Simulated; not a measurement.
**LaCu2Ge2: densities and their changes**

Space group I4/mmm; the calculation finds a residual pressure of about 2 GPa at this fixed cell. The cell comes from a database of computed structures, not from a measurement.

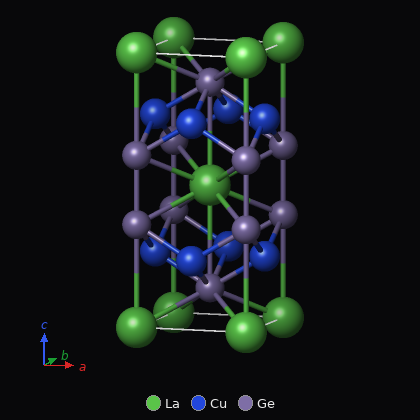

The conventional cell.

The calculation's input:

```
crystal:
  lattice:
    - [4.2207873474, 0.0, 0.0]
    - [0.0, 4.2207873474, 0.0]
    - [-2.1103936737, -2.1103936737, 5.0661741619]
  atoms:
    - { symbol: La, position: [0.0, 0.0, 0.0] }
    - { symbol: Cu, position: [0.75, 0.25, 0.5] }
    - { symbol: Cu, position: [0.25, 0.75, 0.5] }
    - { symbol: Ge, position: [0.6260637, 0.6260637, 0.2521274] }
    - { symbol: Ge, position: [0.3739363, 0.3739363, 0.7478726] }
basis:
  ecutwfc: 420
  fft_grid_basis: typed
kpoints:
  mp_grid: { grid: [10, 10, 10] }
hamiltonian:
  xc: pbe
  pseudopotentials: { kind: paw }
scf:
  occupations: { method: gaussian, width: 0.05 }
output:
  forces: true
  stress: true
  eigenvalues: true
  bader: true
  write_density: true
  volumetric_format: npy
  elf: true
```

Run with:

```sh
dft run input.yaml --threads 2 --pin off --max-ram 4096MiB --backend cpu --events-out ev --progress --plain --runs-dir out
```

The picture shows the conventional cell (a = 4.22 Å, b = 4.22 Å, c = 10.13 Å, α = 90.00°, β = 90.00°, γ = 90.00°).

Method: DFT PBE, scalar-relativistic, plane waves, PAW.

Core electrons are frozen (PAW), so the maps are meaningful between the atoms, not at the nuclei.

## 1. Bonding charge

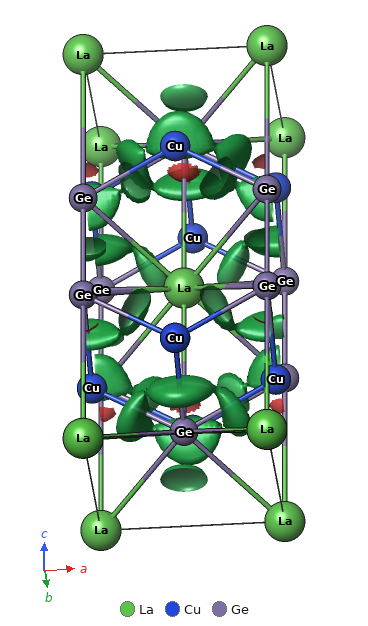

Deformation density (self-consistent density less superposed neutral spherical atoms): green surfaces at +0.04 and red ones at −0.04 e/Å³, in the conventional cell seen at an oblique angle (the regions close to the nuclei are left out). Cores are masked to 1.0 Å (La), 0.9 Å (Cu) and 0.8 Å (Ge).

Where does charge go when the atoms form this crystal?

Answer. Cu–Ge (2.46 Å): Δρ is +0.06 e/Å³ at the midpoint.
Ge–Ge (2.55 Å): Δρ is +0.06 e/Å³ at the midpoint.
Cu–Cu (2.98 Å): Δρ is +0.02 e/Å³ at the midpoint.
Ge–La (3.25 Å): Δρ is about zero at the midpoint.
Over the whole cell, outside the masked cores, the largest gain, 0.06 e/Å³, lies 1.3 Å from a germanium nucleus, and the largest loss lies at the edge of the masked core of Ge.
The rearranged charge, half the integral of |Δρ|, is about 0.20 e an atom.
Bader charges: La +1.42, Cu −0.20 and Ge −0.51 e. Among metals such charges hang on how the charge between the atoms is shared out.

## 2. States by energy

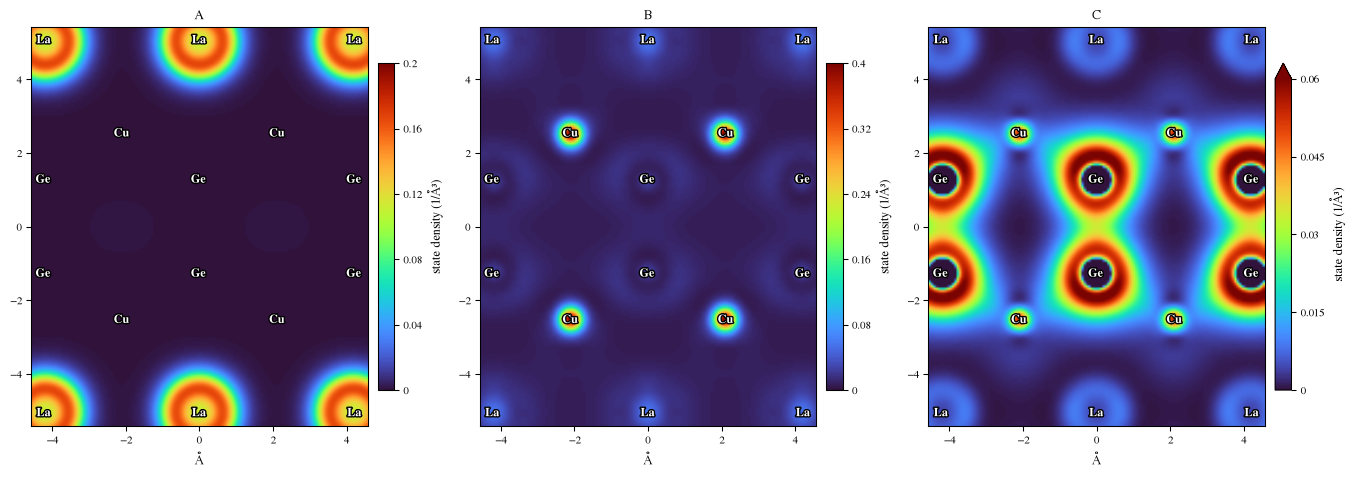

LaCu2Ge2: densities of the states in three energy windows, on the (100) plane of the conventional cell.

Match the panels to the energy ranges (zero at the Fermi level): −16.6 to −16.0 eV, −11.1 to −7.4 eV and −0.25 to +0.25 eV.

Answer. Panel A: −16.6 to −16.0 eV, a separate group of bands (semicore or deep states), mainly La 5p (95 %).
Panel B: −0.25 to +0.25 eV, the states at the Fermi level, mainly Ge 4p (40 %), La 5d (30 %) and Cu 3d (15 %).
Panel C: −11.1 to −7.4 eV, a separate group of bands, mainly Ge 4s (60 %), Cu 4s (10 %) and Ge 4p (10 %).
The characters are Löwdin shares on a minimal set of atomic orbitals. At the bottom of an sp band the diffuse p orbitals of such a set take a share of s-like charge between the atoms, so the p share there is overstated.

## 3. Moving an atom

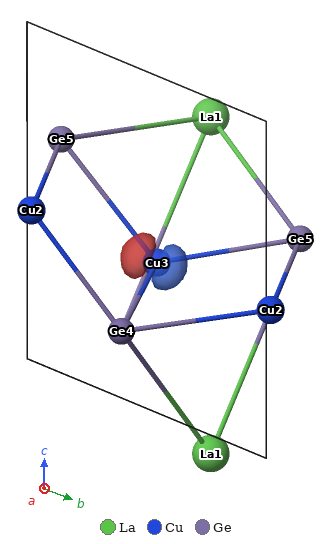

LaCu2Ge2: one atom of the 5-atom cell (and its periodic copies) was moved a little. Density after less density before, blue at +4 and red at −4 e/Å³, seen along the a axis; cell a = 4.22 Å, b = 4.22 Å, c = 5.88 Å, α = 111.03°, β = 111.03°, γ = 90.00°. The lobes lie largely inside the PAW sphere, where the density is a smoothed one.

Find the displaced atom and its direction.

Answer. Cu3 moved towards the blue lobe, down and to the right in the picture. In the run the shift was 0.10 Å along [0 1 0] in the axes of the cell drawn.

What restoring force does the calculation give for this move?

Answer. The force on it changes by 0.52 eV/Å along the move, against it: a stiffness of about 5.2 eV/Å² for this sublattice shift.

Time and hardware: 3 timed runs behind this (inputs of 5 atoms) took 33 s to 2.7 min of wall time each, on 2 threads of Arm Neoverse N1. The hosts were shared, so the times are rough. The program was a development build.
